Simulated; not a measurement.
Cell and atoms:

```yaml
crystal:
  lattice:
    - [4.14841, 0.00000, 0.00000]
    - [-2.07421, 3.59263, 0.00000]
    - [0.00000, 0.00000, 17.28368]
  atoms:
    - { symbol: Ga, position: [0.00000, 0.00000, 0.00239] }
    - { symbol: Ga, position: [0.33333, 0.66667, 0.16419] }
    - { symbol: P, position: [0.33333, 0.66667, 0.04162] }
    - { symbol: As, position: [0.66667, 0.33333, 0.20847] }
    - { symbol: Ga, position: [0.66667, 0.33333, 0.33572] }
    - { symbol: Ga, position: [0.00000, 0.00000, 0.49752] }
    - { symbol: P, position: [0.00000, 0.00000, 0.37495] }
    - { symbol: As, position: [0.33333, 0.66667, 0.54181] }
    - { symbol: Ga, position: [0.33333, 0.66667, 0.66905] }
    - { symbol: Ga, position: [0.66667, 0.33333, 0.83086] }
    - { symbol: P, position: [0.66667, 0.33333, 0.70828] }
    - { symbol: As, position: [0.00000, 0.00000, 0.87514] }
```

What crystal do these data define?

The structure is one of Ga2AsP. The atoms follow space group R3m (No. 160); the Bravais lattice is rhombohedral (trigonal R). The cell has 12 atoms, namely 6 Ga, 3 As, 3 P. P is linked to four Ga in a distorted tetrahedral arrangement at 2.12 to 2.49 Å. Each As atom has four Ga in a distorted tetrahedral arrangement at 2.20 to 2.51 Å around it. Ga takes two kinds of site: 3a with three P and one As in a distorted tetrahedral arrangement (2.49 Å to P, 2.20 Å to As); 3a with three As and one P in a distorted tetrahedral arrangement (2.51 Å to As, 2.12 Å to P). The bonds build a three-dimensional framework.

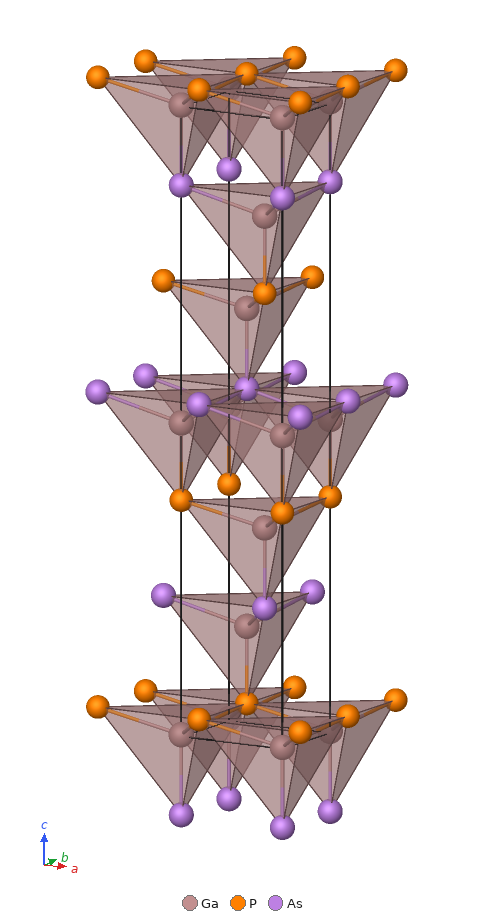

The figure gives a polyhedral picture of the atoms, viewed slightly off an axis. The frame is the conventional unit cell; atoms at its boundary are shown with their periodic copies. A few atoms beyond the faces are included.

It goes back to a structure listed in the Materials Project. The cell was then strained or its atoms displaced on purpose. The program was used for an electronic-structure calculation on it.

At this level of theory the run's own cell isn't at rest (force components up to 2.6 eV/Å), so its distances can differ from those at equilibrium, the more so the softer the solid.

Run time: the r2SCAN single point behind this (4 atoms in its input) took 2.7 min (wall time) on one thread of Intel Xeon at 2.5 GHz (Skylake/Cascade Lake), with a peak memory of 0.84 GiB. Command: `dft run input.yaml --threads 1 --pin off --max-ram 2560MiB --backend cpu --events-out ev --progress --plain --runs-dir out`. The host was shared, so the time is rough. The program was a development build.
